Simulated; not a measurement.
The structure in question:

```yaml
crystal:
  lattice:
    - [2.65349, 0.00000, 0.00000]
    - [-1.32674, 2.29799, 0.00000]
    - [0.00000, 0.00000, 5.90368]
  atoms:
    - { symbol: Co, position: [0.33333, 0.66667, 0.03361] }
    - { symbol: Co, position: [0.66667, 0.33333, 0.53361] }
    - { symbol: O, position: [0.33333, 0.66667, 0.34139] }
    - { symbol: O, position: [0.66667, 0.33333, 0.84139] }
```

**Interpret the file: composition, symmetry and coordination.**

The material is CoO. The lattice is primitive hexagonal and the space group P6_3mc (No. 186). Atoms per cell: 4 (2 Co, 2 O). Each Co atom is coordinated by four O at 1.82 to 1.91 Å. Each O is bonded to four Co at 1.82 to 1.91 Å. Some metal-metal contacts may not be counted. The bonds build a three-dimensional framework.

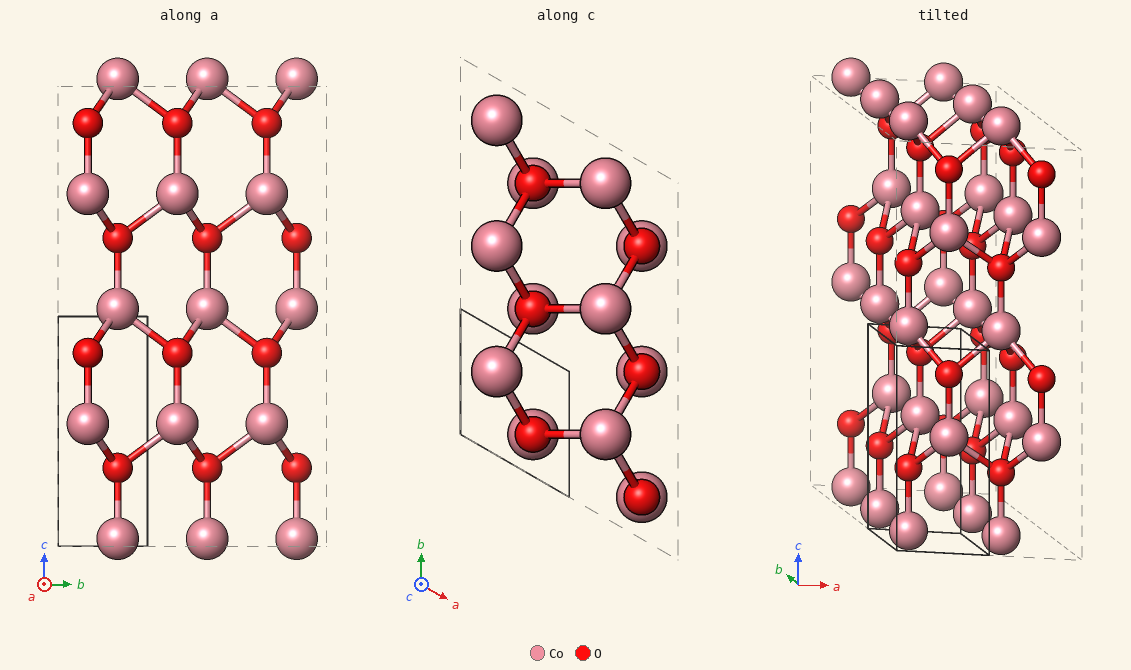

A ball-and-stick rendering, viewed along the a axis, along the c axis and slightly off an axis. One conventional unit cell is drawn solid; the view covers 2×3×2 cells. Colours: cobalt pink, oxygen red.

It goes back to a structure listed in the Materials Project. Earlier steps of the study, as a rule a relaxation of our own, may have changed the cell and positions, so they can lie some per cent off the listed ones. It was set up as input for a calculation with the program.

Time and hardware: the LDA elastic-constant run behind this (4 atoms in its input) was stopped at its time limit after 13 min of wall time on 2 threads of Intel Xeon at 2.5 GHz (Skylake/Cascade Lake), with a peak memory of 1.5 GiB. The host was shared, so the time is rough. The program was a development build.
